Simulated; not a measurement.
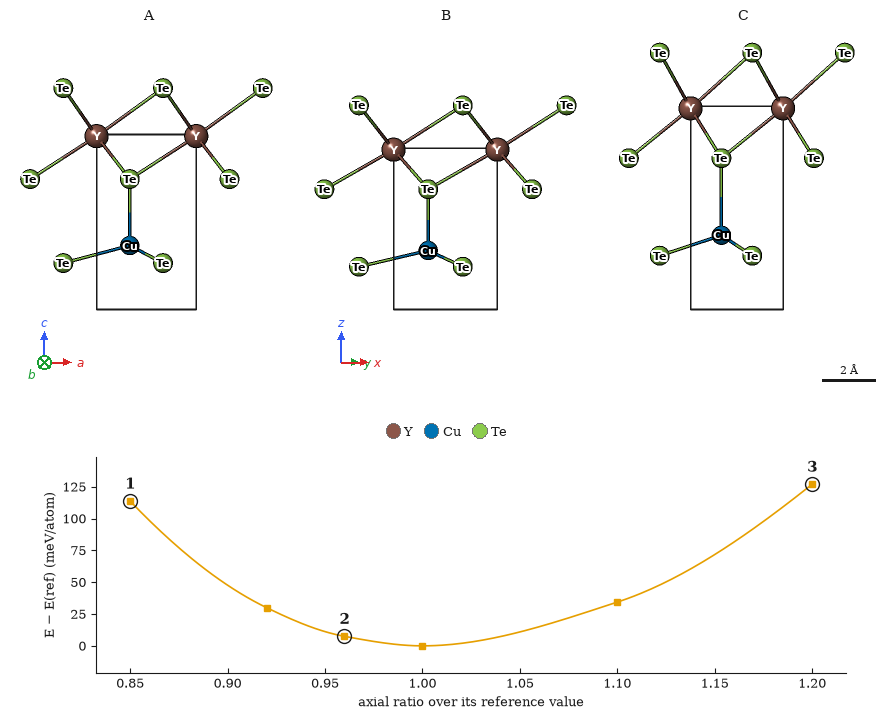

Crystalline YCuTe$_{2}$ (P3m1): the ratio of the cell's length along z to its lengths across, counted as 1 for the reference, is changed at fixed volume (a c/a path), with the atoms kept at their fractional coordinates. x, y and z are the Cartesian axes of the input. The frames are shuffled; the numbered points of the plot belong to them. A ball-and-stick model of the cell of the calculation, seen along the b axis.

Theory: DFT PBE, scalar-relativistic, plane waves, PAW. Settings: plane-wave cutoff 420 eV; k-point mesh 12 × 12 × 6; occupations gaussian; smearing width 0.05 eV; no spin polarisation. Energies (free energies at the smearing named) are counted from the cell as listed in its source, which wasn't relaxed.

**Which frame belongs to which numbered point?**

Point 1 is frame B (the relative ratio 0.85, 113.7 meV/atom); 2 is frame A (the relative ratio 0.96, 7.5 meV/atom); 3 is frame C (the relative ratio 1.20, 127.0 meV/atom). The lowest computed point lies at the relative ratio 1.00 (0.0 meV/atom). The distortion keeps the space group P3m1. At the relative ratio 1.20 the cell of the drawing goes a 4.358 → 4.101 Å, b 4.358 → 4.101 Å, c 6.901 → 7.792 Å. The band gap on the mesh, 0.58 eV in the reference, closes at 1.20.

Timing: 6 of the runs behind this (PBE single point; inputs of 4 atoms) needed 13 to 16 s of wall time each (median 15 s), on one thread (processor not recorded). The program was a development build.
